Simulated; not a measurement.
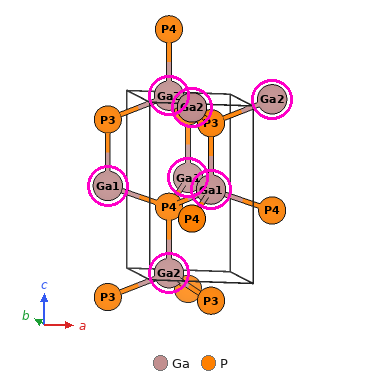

The system is GaP (P6_3mc, No. 186; 4 atoms in the cell); the picture shows the reference structure. The energy is mapped over a free internal coordinate and the cell. First axis: shift of Ga1 along [0 0 1] of the conventional cell, Cartesian (0 0 1), its symmetry partners moved as symmetry demands (measured in the relaxed cell). Second axis: volume per atom at fixed shape. Nothing is relaxed (all other coordinates fixed). The scan uses a 7 × 7 grid. Points are written as (first, second). Energies: meV/atom, counted from the lowest grid point. The band gap closes in part of the range. Computed with DFT PBEsol, scalar-relativistic, plane waves, PAW. Settings: cutoff 420 eV, k-mesh 9×9×4 in the order of the run's cell vectors, gaussian smearing 0.05 eV, no spin polarisation.

Its coordinates:

```xyz
4
Lattice="3.8331 0.0000 0.0000 -1.9166 3.3196 0.0000 0.0000 0.0000 6.3188" Properties=species:S:1:pos:R:3 pbc="T T T"
Ga    1.9166    1.1065    3.1598
Ga    0.0000    2.2131    0.0004
P     1.9166    1.1065    5.5222
P     0.0000    2.2131    2.3628
```

The input of one point:

```yaml
crystal:
  lattice:
    - [3.8331308375, 0.0, 0.0]
    - [-1.9165654187, 3.3195886813, 0.0]
    - [0.0, 0.0, 6.3187970033]
  atoms:
    - { symbol: Ga, position: [0.6666666667, 0.3333333333, 0.5000605431] }
    - { symbol: Ga, position: [0.3333333333, 0.6666666667, 6.05431e-05] }
    - { symbol: P, position: [0.6666666667, 0.3333333333, 0.8739394569] }
    - { symbol: P, position: [0.3333333333, 0.6666666667, 0.3739394569] }
basis:
  ecutwfc: 420
kpoints:
  mp_grid: { grid: [9, 9, 4] }
hamiltonian:
  xc: pbesol
  pseudopotentials: { kind: paw, paw: { folder: soft_1 } }
scf:
  occupations: { method: gaussian, width: 0.05 }
output:
  forces: true
  stress: true
  eigenvalues: true
```

Range: shift of Ga1 along [0 0 1] of the conventional cell, Cartesian (0 0 1), its symmetry partners moved as symmetry demands (measured in the relaxed cell) from −0.282 to 0.282 Å; volume per atom at fixed shape from 17.29 to 22.91 Å³.

**What landscape does the calculation give?**

The lowest grid point is at (0.000 Å, 20.10 Å³). No other kind of well shows on this grid. The highest grid point, (0.282 Å, 17.29 Å³), lies 484 meV/atom above the lowest. Round the minimum the two coordinates are nearly uncoupled.

| second ↓, first → | −0.282 | −0.188 | −0.094 | 0.000 | 0.094 | 0.188 | 0.282 |
| --- | --- | --- | --- | --- | --- | --- | --- |
| 22.91 | 187 | 134 | 95 | 82 | 103 | 170 | 296 |
| 21.98 | 154 | 96 | 55 | 39 | 61 | 133 | 271 |
| 21.04 | 136 | 74 | 28 | 11 | 34 | 112 | 261 |
| 20.10 | 138 | 70 | 20 | 0 | 24 | 108 | 271 |
| 19.16 | 164 | 90 | 35 | 13 | 38 | 129 | 306 |
| 18.23 | 223 | 141 | 80 | 55 | 83 | 181 | 374 |
| 17.29 | 322 | 232 | 165 | 137 | 166 | 273 | 484 |

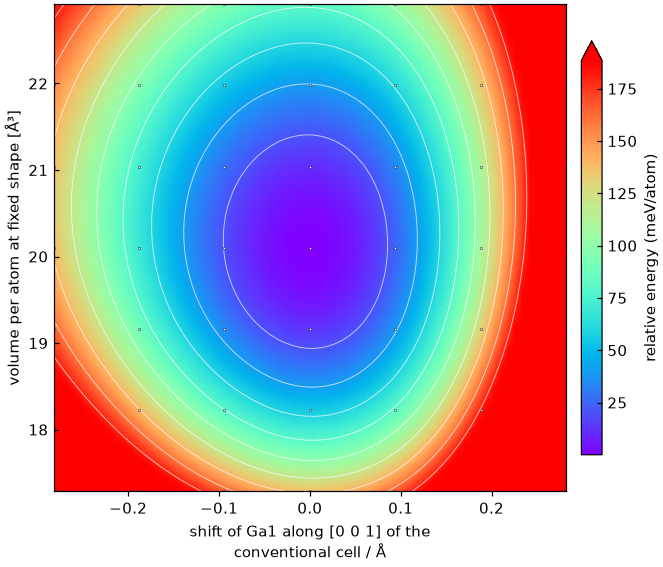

In the figure: a smooth colour map with a few white contour lines, dots at the grid points, one colour for all values above the top of the scale. Between grid points the surface is interpolated.

The whole map (49 points run) took 11 min on 1 thread of Arm Neoverse N1 (shared host).
